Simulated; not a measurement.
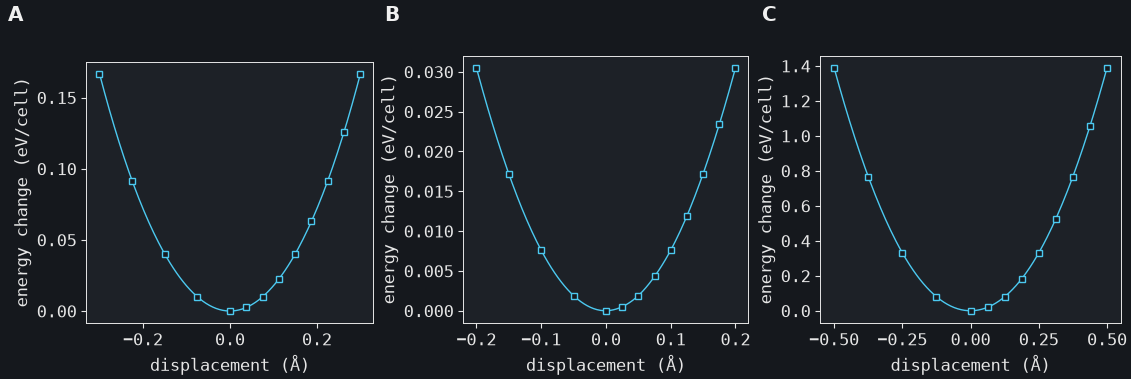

Each panel shows the energy change against displacement for one of these solids: LiPb, R-3m (No. 166), 22.2 Å³/atom, moved element Pb, direction [0.57735, 0.57735, 0.57735]; ScPt, Pm-3m (No. 221), 17.5 Å³/atom, moved element Sc, direction [0.0, 0.0, 1.0]; ZrB, Fm-3m (No. 225), 12.6 Å³/atom, moved element Zr, direction [0.0, -0.70711, -0.70711].

Method: all atoms of one element of a crystal moved along a line, all else fixed, by plane-wave density functional theory with PAW datasets, free energies less that of the undisturbed cell, pressure positive in compression; scalar-relativistic. Level: PBEsol, no spin polarisation.

> Match the panels to the solids.

A is ScPt (energy change from 0.0000 eV/cell to 0.1668 eV/cell); B is LiPb (energy change from 0.0000 eV/cell to 0.0305 eV/cell); C is ZrB (energy change from 0.00 eV/cell to 1.39 eV/cell).

For LiPb, limits of the calculation: reference crystal is not relaxed.

For ScPt, limits of the calculation: reference crystal is not relaxed.

For ZrB, limits of the calculation: reference crystal is not relaxed.

Timing: 27 of the runs behind this (PBEsol single point; inputs of 2 atoms) took 4 to 65 s of wall time each (median 25 s), on one thread of Arm Neoverse V1 or Arm Neoverse V2. The hosts were shared with other jobs. The program was a development build.
